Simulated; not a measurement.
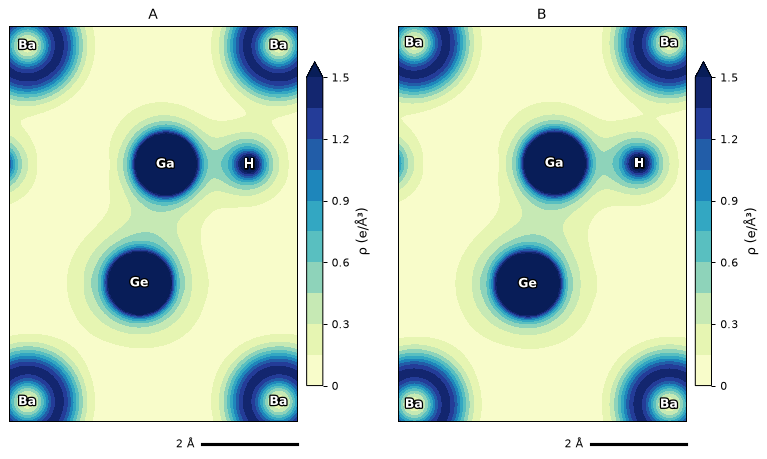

BaGaGeH. The valence charge density (pseudo) of two cells that differ in size, on the (110) plane of each (indices in the axes of the calculation cell), at one length scale and on one colour scale; one has 21.2 and the other 22.2 Å³ an atom.

Space group P3m1.

Method: DFT r2SCAN, scalar-relativistic, plane waves, PAW.

The density is the valence pseudo-density of a PAW calculation; it isn't the true density close to the nuclei.

Q: Which panel shows the smaller cell, and what does the compression change?

A: Panel A is the smaller cell, by 4 % in volume. From the larger cell to the smaller, the shortest Ba–H contact goes from 2.60 to 2.56 Å, and the density at its midpoint from 0.26 to 0.29 e/Å³; Ga–Ge goes from 2.59 to 2.55 Å; Ga–H goes from 1.78 to 1.75 Å; the pressure goes from −1.9 to 0.2 GPa; the Kohn–Sham gap goes from 0.34 eV to 0.60 eV.

Of two timed runs behind this (r2SCAN single point; inputs of 4 atoms), the shorter took 62 s of wall time and the longer 64 s, on one thread of Arm Neoverse V1. The hosts were shared, so the times are rough. The program was a development build.
